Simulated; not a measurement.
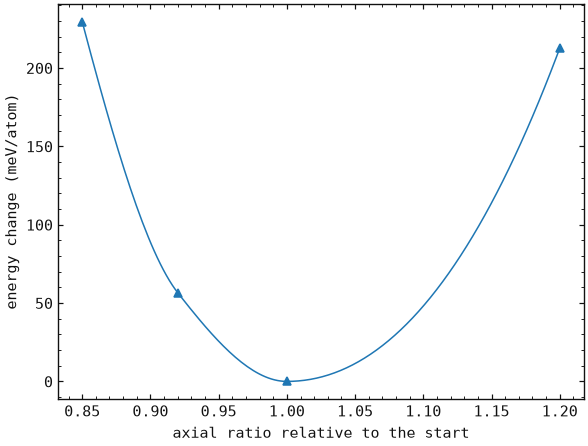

The picture above shows the energy change against relative axial ratio.

Calculation: deformation of a crystal at fixed volume, lengths along the axis scaled against those across it, fractional coordinates fixed, by plane-wave density functional theory with PAW datasets, free energies less that of the undisturbed cell, pressure positive in compression; scalar-relativistic. Level: r2SCAN, no spin polarisation.

Q: For which of these solids was it computed?
A. P, R-3m (No. 166), 16.1 Å³/atom, path axial
B. AlGaAs₂, R3m (No. 160), 22.8 Å³/atom, path axial
C. AlN, F-43m (No. 216), 10.4 Å³/atom, path tetragonal

A: B, AlGaAs₂: energy change from 0 meV/atom to 230 meV/atom. The others give: P, energy change from 0 meV/atom to 169 meV/atom; AlN, energy change from 0 meV/atom to 1032 meV/atom.

For AlGaAs₂, limits of the calculation: reference crystal is not relaxed; the atomic fractions, and in a volume scan the shape, are frozen while scaling, which makes layered, chain and framework solids too stiff.

For AlN, limits of the calculation: reference crystal is not relaxed.

For P, limits of the calculation: reference crystal is not relaxed; the atomic fractions, and in a volume scan the shape, are frozen while scaling, which makes layered, chain and framework solids too stiff.

Timing: 26 of the runs behind this (r2SCAN single point; inputs of 2 to 4 atoms) took 11 s to 5 min of wall time each (median 37 s), on one thread of AMD EPYC (Zen 3). Launch command: `dft run input.yaml --threads 1 --pin off --max-ram 2560MiB --backend cpu --events-out ev --progress --plain --runs-dir out`. The hosts were shared, so the times are rough. The program was a development build.
